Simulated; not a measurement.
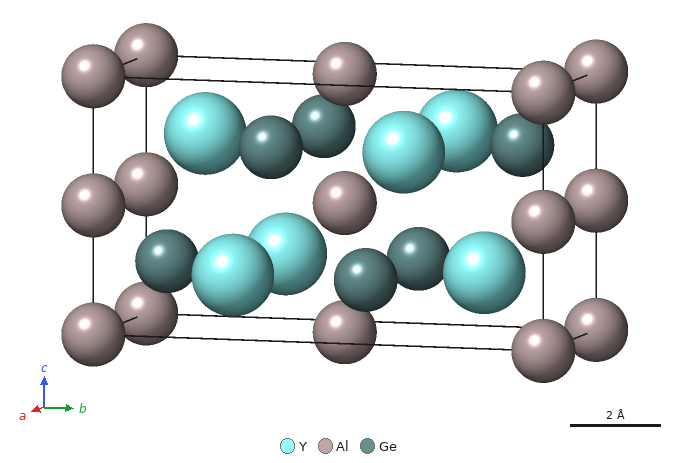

An orthographic spheres-only view of the structure, slightly off an axis. The wireframe shows the conventional unit cell. Cell: a = 4.06 Å, b = 10.46 Å, c = 5.79 Å, α = 90.00°, β = 90.00°, γ = 90.00°.

The model was built from a structure as deposited in the Crystallography Open Database. Earlier steps of the study may have refined or changed the cell and positions. A calculation with the program used it as input.

Describe the crystal.

Answer. The structure is one of YAlGe. The lattice is base-centred orthorhombic and the space group Cmcm (No. 63). The cell has 12 atoms, namely 4 Y, 4 Al, 4 Ge. Y is linked to five Ge at about 3.0 to 3.1 Å. Al is coordinated by four Ge in a distorted square planar arrangement at about 2.7 Å. The coordination shell of Ge holds five Y and four Al (about 3.0 to 3.1 Å to Y, 2.7 Å to Al).

The calculation used an electronic-structure code, DFT r2SCAN, scalar-relativistic, plane waves, PAW, with plane waves to 500 eV, k-points about 0.18 Å⁻¹ apart, Gaussian smearing of 0.1 eV, no spin polarisation.

Predict the gap.

Answer. A metal: bands cross the Fermi level.

What net charge does each kind of atom have (Bader)?

Answer. Y +1.57 e; Al +0.51 e; Ge -2.08 e.

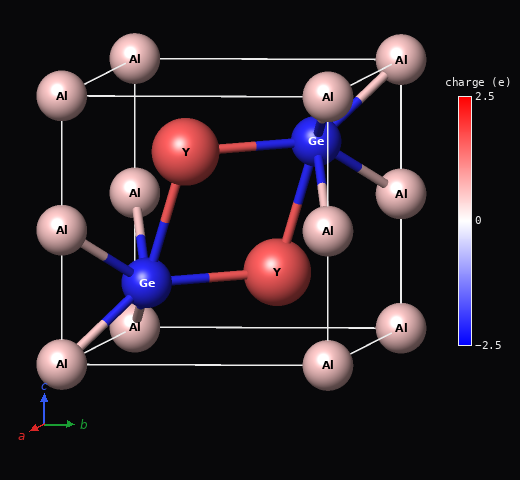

The atoms coloured by those charges. The run's cell of 6 atoms is drawn in a reduced setting, so axes and origin can differ from the first picture.

Can this geometry be taken as optimised?

Answer. No. The largest force is 0.03 eV/Å, on Ge. The pressure is -1.0 GPa, so the cell would contract.

Timing: the r2SCAN single point behind this (6 atoms in its input) needed 2.4 min of wall time on one thread (processor not recorded). The program was a development build.
